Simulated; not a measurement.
# Calculations on In2Bi

### Relaxation

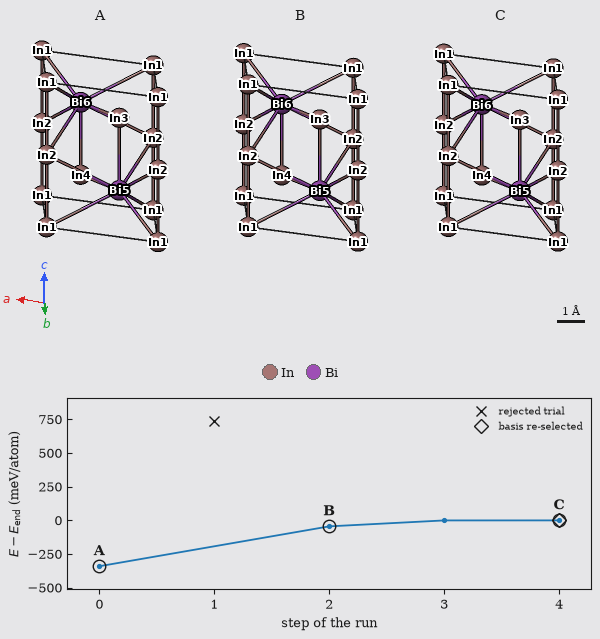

Frames of a relaxation of crystalline In2Bi (set up in P6_3/mmc), marked on the history of the run. The picture is a ball-and-stick view of the cell of the calculation, seen from a free direction.

Case: relaxed at 60 GPa.

Computed with DFT r2SCAN, scalar-relativistic, plane waves, PAW. Set-up: plane-wave cutoff 500 eV; k-point mesh 12 × 12 × 6; occupations gaussian; smearing width 0.1 eV; target pressure 60 GPa; no spin polarisation; cell and atoms relaxed; force threshold 0.008 eV/Å; at most 50 steps.

What happens along the run?

Answer. The energy rises by 340 meV per atom in 2 accepted moves (4 points after the start). With the target pressure of 60 GPa, the enthalpy E + pV changes by −47.6 meV per atom. All forces vanish by symmetry, so only the cell relaxes. Pressure: 45.95 GPa at the start and 59.96 GPa at the end. The line search rejected the trial step at point 1 of the run, counted from 0. The SCF was repeated once at an unchanged geometry on a basis and grid sized afresh for the cell, which shifted the energy by 0.2 meV per atom at most. The atoms keep their places relative to the cell (all moves are under 0.005 Å). The drawn cell changes as follows: a = b 4.833 → 4.751 Å (−1.7 %), c 5.741 → 5.622 Å (−2.1 %); the volume changes by −5.4 %. Among the contacts that change: In1–In2 2.871 → 2.811 Å, In3–Bi5 2.871 → 2.811 Å, In1–Bi5 3.138 → 3.082 Å, In3–Bi6 2.790 → 2.743 Å. The space group stays P6_3/mmc (No. 194). Cost: 4.1 min on 1 thread of Intel(R) Xeon(R) Platinum 8259CL CPU @ 2.50GHz (Skylake/Cascade Lake) (shared host), peak memory 0.99 GiB. Energy changes below include the shifts from bases selected anew. From step 0 to 2: volume −4.7 %, energy +296 meV per atom. From step 2 to 4: volume −0.6 %, energy +44.3 meV per atom.

### Relaxation

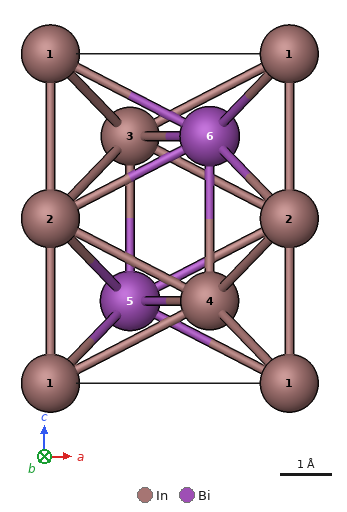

Starting structure of crystalline In2Bi (set up in P6_3/mmc). Style: ball-and-stick. Shown: the cell of the calculation, along the b axis.

Method: DFT r2SCAN, scalar-relativistic, plane waves, PAW.

Input file:
```yaml
crystal:
  lattice:
    - [5.4760021169, 0.0, 0.0]
    - [-2.7380010585, 4.7423569445, 0.0]
    - [0.0, 0.0, 6.54]
  atoms:
    - { symbol: In, position: [0.0, 0.0, 0.0] }
    - { symbol: In, position: [0.0, 0.0, 0.5] }
    - { symbol: In, position: [0.3333333333, 0.6666666667, 0.75] }
    - { symbol: In, position: [0.6666666667, 0.3333333333, 0.25] }
    - { symbol: Bi, position: [0.3333333333, 0.6666666667, 0.25] }
    - { symbol: Bi, position: [0.6666666667, 0.3333333333, 0.75] }
basis:
  ecutwfc: 500
kpoints:
  mp_grid: { grid: [6, 6, 6] }
hamiltonian:
  xc: r2scan
scf:
  occupations: { method: gaussian, width: 0.1 }
output:
  forces: true
  stress: true
  eigenvalues: true
  write_density: true
  write_potential: true
  elf: true
  volumetric_format: npy
relax:
  adjacent_minimum: "off"
  f_tol: 0.005
  max_steps: 80
  cell: { stress_tol: 0.05 }
```

Run as
```bash
dft run input.yaml --threads 1 --pin off --max-ram 2560MiB --backend cpu --events-out ev --progress --plain --runs-dir out
```

### Predict the outcome.

After 5 accepted moves (7 points after the start) the energy has fallen by 4.7 meV per atom. All forces vanish by symmetry, so only the cell relaxes. The pressure goes from 1.15 to 0.00 GPa. The line search rejected the trial step at point 5 of the run, counted from 0. At 1 point the geometry stayed and the basis and grid were re-selected for the new cell (energy shift of 0.2 meV per atom at most each time). No atom moves by more than 0.005 Å relative to the cell. The volume changes by +3.2 %, with a = b 5.476 → 5.641 Å (+3.0 %), c 6.540 → 6.359 Å (−2.8 %). Near-neighbour distances that change, for instance: In3–Bi6 3.162 → 3.257 Å, In1–In2 3.270 → 3.180 Å, In3–Bi5 3.270 → 3.180 Å, In1–In3 3.559 → 3.624 Å. The space group stays P6_3/mmc (No. 194).

After the run, drawn alike:

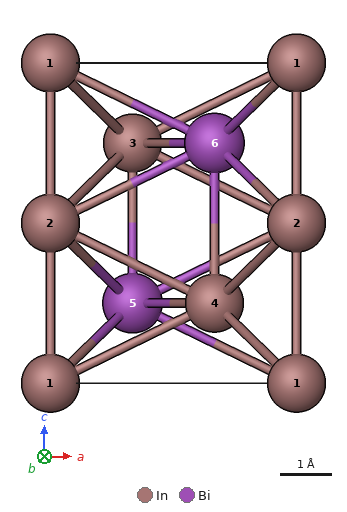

### A change

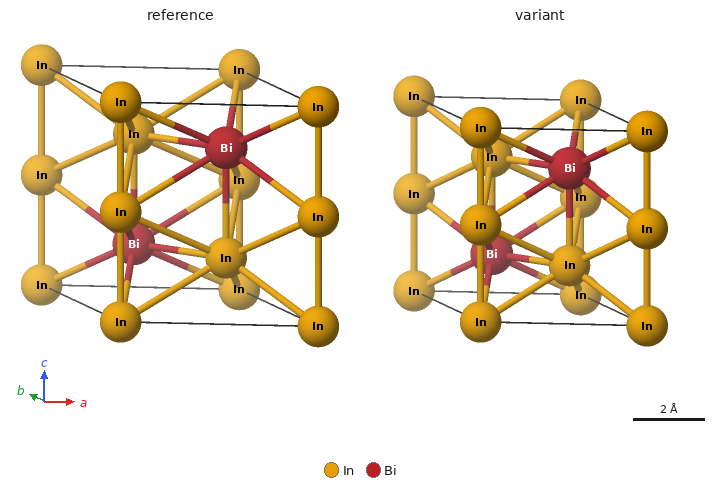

Left: crystalline In₂Bi (set up in P6_3/mmc). Right: the same structure after one change, at the same scale. Style: ball-and-stick. Shown: the cell of the calculation, slightly off an axis.

Computed with DFT r2SCAN, scalar-relativistic, plane waves, PAW. Settings: plane-wave cutoff 500 eV; occupations gaussian; smearing width 0.1 eV; no spin polarisation. The k-mesh is chosen for each cell (6×6×6, 12×12×6).

The crystal is put under a hydrostatic pressure of 60 GPa. Cell and atoms are relaxed at that pressure.

> And its effect?

The volume changes by −37.3 %, with a = b 5.641 → 4.751 Å (−15.8 %), c 6.359 → 5.622 Å (−11.6 %). The atoms keep their places relative to the cell (all moves are under 0.005 Å). Among the bonded contacts that change: Bi–In 3.624 → 3.082 Å, In–In 3.624 → 3.082 Å, Bi–In 3.257 → 2.743 Å, In–In 3.180 → 2.811 Å. The space group stays P6_3/mmc (No. 194). The energy rises by 1240 meV per atom. (The two runs use different k-meshes.) Pressure: 0.0 GPa before, 60.0 GPa after.
